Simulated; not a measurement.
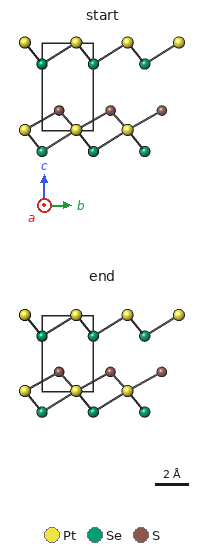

The structure of a crystal of PtSeS (set up in P3m1) before (top) and after (bottom) a relaxation, at one scale.

A ball-and-stick model of the cell of the calculation, repeated 1 × 2 × 1 with one cell outlined, seen along the a axis.

All numbers below come from DFT PBE+D3(BJ), scalar-relativistic, plane waves, PAW. (plane-wave cutoff 420 eV; k-point mesh 12 × 12 × 8; occupations gaussian; smearing width 0.02 eV; no spin polarisation; cell and atoms relaxed; force threshold 0.005 eV/Å; at most 80 steps)

Describe what moved and what it gained.

After 5 accepted moves (7 points after the start) the energy has fallen by 0.101 eV per cell of the calculation. Largest force component: 0.16 eV/Å at the start, 0.0014 eV/Å at the end. Pressure: −3.72 GPa at the start and 0.00 GPa at the end. The line search rejected the trial step at point 4 of the run, counted from 0. At 1 point the geometry stayed and the basis and grid were re-selected for the new cell (energy shift of 1.3 meV per cell of the calculation at most each time). The atom that moves furthest relative to the cell is the Se atom (0.14 Å along −c). By element the largest moves are Se 0.14 Å, S 0.14 Å, Pt 0.01 Å. Cell: a = b 3.682 → 3.678 Å (−0.1 %), c 5.426 → 4.713 Å (−13.1 %). Volume −13.4 %. Near-neighbour distances that change, for instance: S–Se 3.583 → 3.073 Å, Pt–Se 2.512 → 2.496 Å, Pt–S 2.444 → 2.430 Å. The space group stays P3m1 (No. 156). Cost: 88 s on 4 threads of Arm Neoverse N1 (shared host), peak memory 0.56 GiB.
